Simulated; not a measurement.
Consider LiC.

Input file:

```
crystal:
  lattice:
    - [-1.7546542212, 2.3717205416, 2.6009932637]
    - [1.7546542212, -2.3717205416, 2.6009932637]
    - [1.7546542212, 2.3717205416, -2.6009932637]
  atoms:
    - { symbol: Li, position: [0.7387889455, 0.2387889455, 0.5] }
    - { symbol: Li, position: [0.2612110545, 0.7612110545, 0.5] }
    - { symbol: C, position: [0.1316421251, 0.0, 0.1316421251] }
    - { symbol: C, position: [0.8683578749, 0.0, 0.8683578749] }
basis:
  ecutwfc: 420
kpoints:
  mp_grid: { grid: [8, 8, 8] }
hamiltonian:
  xc: lda
scf:
  occupations: { method: gaussian, width: 0.02 }
output:
  forces: true
  stress: true
  eigenvalues: true
  write_density: true
  write_potential: true
  elf: true
  volumetric_format: npy
relax:
  adjacent_minimum: "off"
  f_tol: 0.005
  max_steps: 80
  cell: { stress_tol: 0.05 }
```

Run with:

```sh
dft run input.yaml --threads 2 --pin off --max-ram 5120MiB --backend cpu --events-out ev --progress --plain --runs-dir out
```

Below, planes, directions and counts refer to the conventional cell (a = 3.50 Å, b = 4.74 Å, c = 5.19 Å, α = 90.00°, β = 90.00°, γ = 90.00°).

The fields are those of the run's last geometry, not of the input's.

Space group Immm.

Computed with DFT LDA, scalar-relativistic, plane waves, PAW.

Q: What will maps of the valence pseudo-density and electron localisation function show?

A: Li–C (2.14 Å): ρ is about 0.3 e/Å³ halfway; the ELF peaks at about 0.95 in the valence shell of C, 0.7 Å from its nucleus, and is about 0.85 at the midpoint.

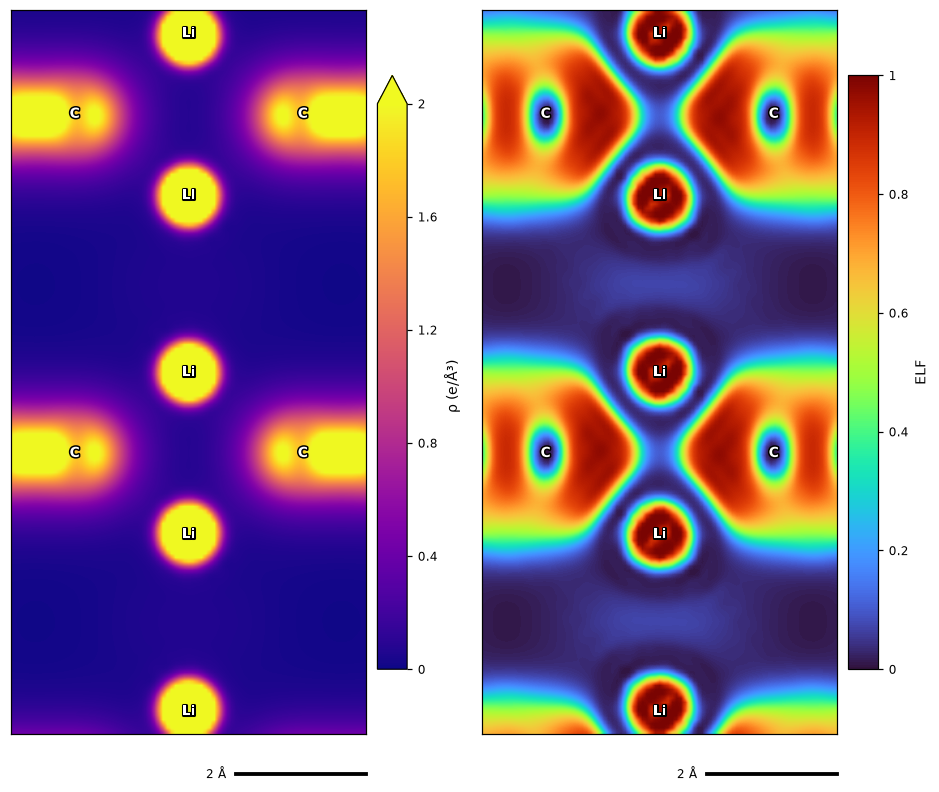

Computed valence pseudo-density and electron localisation function on the (100) plane of the conventional cell, in this order. 

Core electrons are frozen (PAW), and the valence fields are smoothed inside the atomic spheres.

The LDA cell relaxation behind this (4 atoms in its input) needed 11 s of wall time on 2 threads (processor not recorded). The program was a development build.
